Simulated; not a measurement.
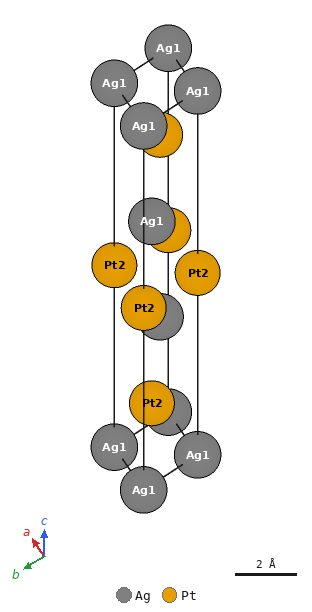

This is a crystal of AgPt (set up in R-3m). Style: spheres-only. Shown: the conventional cell (3 times the calculation's cell), from a free direction. Lengths and directions refer to the drawn axes.

All numbers below come from DFT r2SCAN, scalar-relativistic, plane waves, PAW. Set-up: plane-wave cutoff 500 eV; k-point mesh 18 × 18 × 18; occupations gaussian; smearing width 0.1 eV; no spin polarisation.

Change: Every silver atom is replaced by copper, which gives CuPt. Cell and atoms are relaxed again (to zero pressure within 0.1 GPa, forces under 0.01 eV/Å).

Input
```yaml
crystal:
  lattice:
    - [1.3543106865, 0.7819116394, 4.2830737812]
    - [-1.3543106865, 0.7819116394, 4.2830737812]
    - [0.0, -1.5638232788, 4.2830737812]
  atoms:
    - { symbol: Cu, position: [0.0, 0.0, 0.0] }
    - { symbol: Pt, position: [0.5, 0.5, 0.5] }
basis:
  ecutwfc: 500
kpoints:
  mp_grid: { grid: [18, 18, 18] }
hamiltonian:
  xc: r2scan
scf:
  occupations: { method: gaussian, width: 0.1 }
output:
  forces: true
  stress: true
  eigenvalues: true
relax:
  adjacent_minimum: "off"
  f_tol: 0.01
  max_steps: 60
  cell: { stress_tol: 0.1 }
```

### What does the calculation give for the changed structure?

The volume per atom goes from 16.02 to 13.62 Å³. The drawn cell changes as follows: a = b 2.789 → 2.719 Å (−2.5 %), c 14.264 → 12.758 Å (−10.6 %); the volume changes by −15.0 %. The space group stays R-3m (No. 166).

The changed structure in the same view:

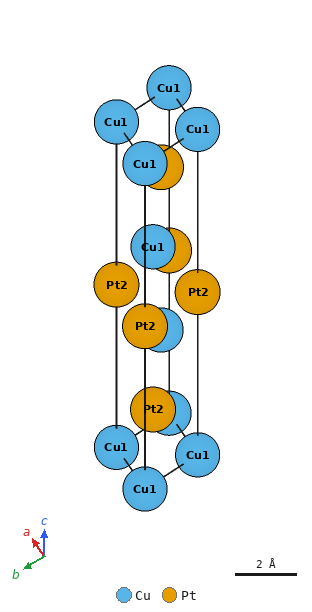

Cost: of two of the runs behind this (r2SCAN cell relaxation; inputs of 2 atoms), the shorter took 96 s of wall time and the longer 4.1 min, on one thread (processor not recorded). Launch command of the longer: `dft run input.yaml --threads 1 --pin off --max-ram 1331MiB --backend cpu --events-out ev --progress --plain --runs-dir out`. The program was a development build.
